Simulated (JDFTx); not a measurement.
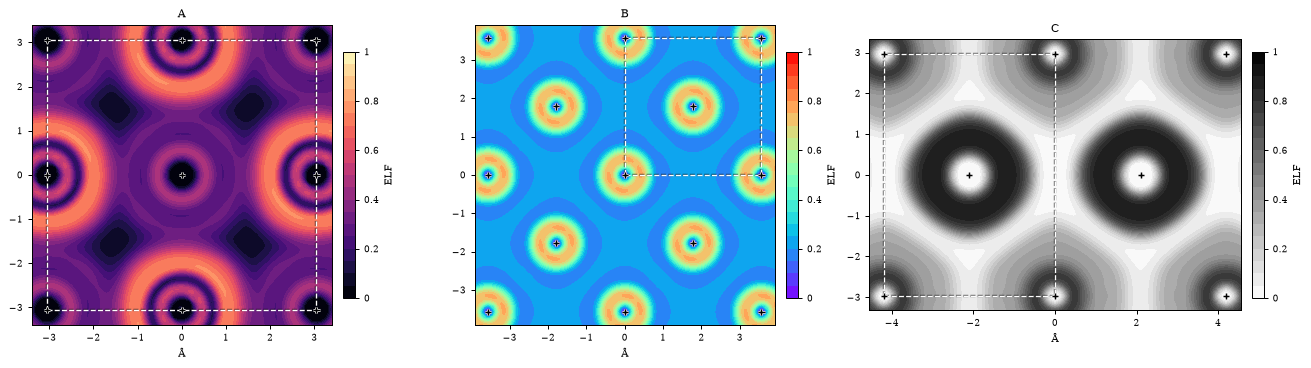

The ELF of 3 systems, each on a plane through atoms (crosses mark nuclei in the plane).

Theory: Kohn-Sham DFT of a periodic cell, PBEsol, PseudoDojo-SR-PBEsol-0.4.1-standard (JDFTx).

System 1: SnSe, the (100) plane of the conventional cell. Space group Fm-3m; computed pressure about −4 GPa in this cell.

System 2: CsAu, the (011̄) plane of the conventional cell. Space group Pm-3m.

```cif
data_structure
_symmetry_space_group_name_H-M 'P 1'
_symmetry_Int_Tables_number 1
_cell_length_a 4.2005
_cell_length_b 4.2005
_cell_length_c 4.2005
_cell_angle_alpha 90.000
_cell_angle_beta 90.000
_cell_angle_gamma 90.000
_cell_volume 74.11
loop_
_atom_site_label
_atom_site_type_symbol
_atom_site_fract_x
_atom_site_fract_y
_atom_site_fract_z
_atom_site_occupancy
Au1 Au 0.00000 0.00000 0.00000 1
Cs1 Cs 0.50000 0.50000 0.50000 1
```

System 3: Cu, the (010) plane of the conventional cell. Space group Fm-3m.

```
Cu
1.0
     3.56614    0.00000    0.00000
     0.00000    3.56614    0.00000
     0.00000    0.00000    3.56614
Cu
4
Cartesian
  0.0000 0.0000 0.0000
  1.7831 1.7831 0.0000
  1.7831 0.0000 1.7831
  0.0000 1.7831 1.7831
```

Which map belongs to which system?

Panel A is system 1, SnSe: the plane holds Sn and Se. Sn–Se (3.05 Å): the ELF is about 0.40 at the midpoint. Panel B is system 3, Cu: the plane holds Cu. Cu–Cu (2.52 Å): the ELF is about 0.20 at the midpoint: no localised pair shows between them. Panel C is system 2, CsAu: the plane holds Au and Cs. Cs–Au (3.64 Å): the ELF is about 0.05 at the midpoint; no shared electron pair shows on this line.

Time and hardware: 3 timed runs behind this (PBEsol equation of state) took 40 s to 3.3 min of wall time each, on one thread of Arm Neoverse V1 or Arm Neoverse V2. Launch command of the longest: `jdftx -c 1 -i SnSe.in -o SnSe.out`. The hosts were shared, so the times are rough.
